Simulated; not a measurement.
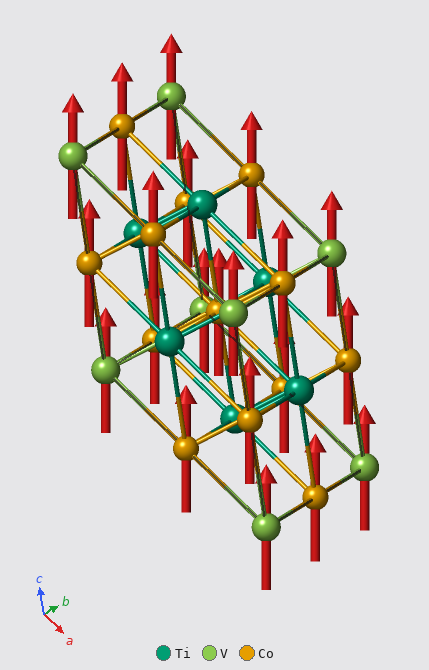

The crystal in a ball-and-stick representation, seen slightly off an axis. Thin lines show the simulation cell, with boundary atoms drawn in all their periodic places. Arrows are the site magnetic moments above 0.25 μB; longer means larger, and red and blue are up and down (without spin-orbit coupling the axis itself is arbitrary).

This is the state reached for Ti3VCo4. Setup: unnamed code, DFT PBE, scalar-relativistic, plane waves, PAW; a plane-wave cutoff of 420 eV, Brillouin-zone sampling on an 8×8×8 mesh, Gaussian smearing of 0.1 eV, collinear spins.

### What do the arrows say about the order?

Ferromagnetic (within this cell). Site moments: 1 V +1.0 μB and 4 Co +1.0 μB. The net spin moment of the whole cell is 4.7 μB, including what lies between the atoms and on sites without an arrow.

The structure comes from a structure listed in the Materials Project, with elements exchanged, so it need not be a known form of the compound. Atoms and cell were optimised with DFT PBE, scalar-relativistic, plane waves, PAW.

Cost: the PBE cell relaxation behind this (8 atoms in its input) took 2 min on one thread of Intel Xeon Platinum 8488C (Sapphire Rapids), with a peak memory of 0.88 GiB. The host was shared, so the time is rough. The program was a development build.
